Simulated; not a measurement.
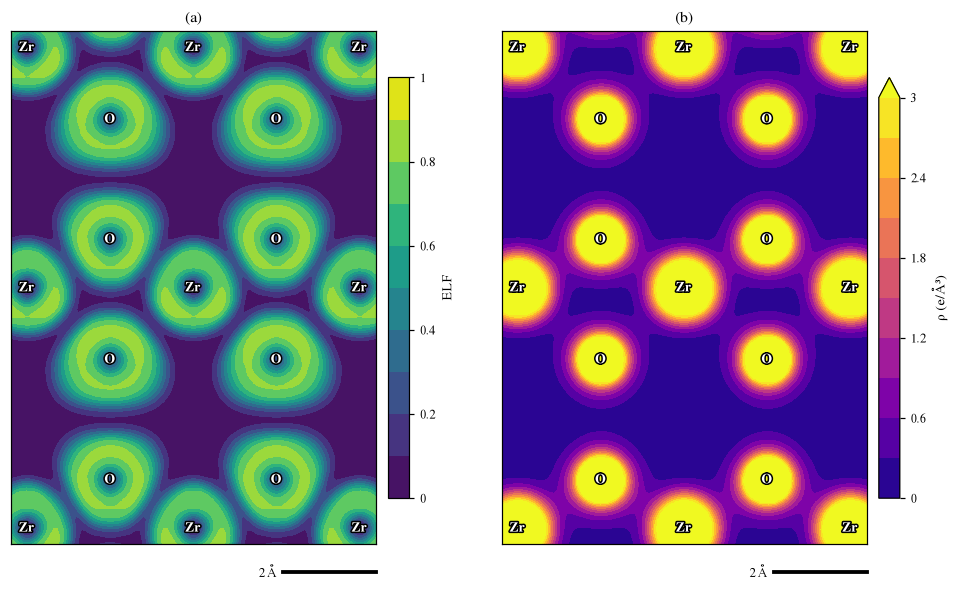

ZrO$_{2}$. (a) electron localisation function; (b) valence charge density (pseudo) on the (100) plane of the conventional cell.

Space group P4₂/nmc; PAW files of the earlier set (soft_1).

Computed with DFT PBEsol, scalar-relativistic, plane waves, PAW.

### Read the bonding off the picture.

The section cuts through Zr and O sites.
Zr–O (2.07 Å): ρ at the midpoint is about 0.73 e/Å³; the ELF peaks at about 0.85 in the valence shell of O, 0.6 Å from its nucleus, and drops to about 0.25 between the two atoms: no shared electron pair shows on this line.
Zr–O (2.37 Å): the density is about 0.35 e/Å³ at the midpoint; the ELF peaks at about 0.85 in the valence shell of O, 0.6 Å from its nucleus, and drops to about 0.15 between the two atoms; no localised pair shows between them.
Between the atoms the lowest density in this plane is 0.02 e/Å³.
The features right at Zr lie inside the PAW spheres, where the map follows smoothed inner orbitals and isn't to be read closely.

A run of the PBEsol single point behind this (6 atoms in its input) took 5.4 s on 2 threads of Arm Neoverse N1, with a peak memory of 0.35 GiB. Command: `dft run input.yaml --threads 2 --pin off --max-ram 4096MiB --backend cpu --events-out ev --progress --plain --runs-dir out`. The host was shared, so the time is rough. The program was a development build.
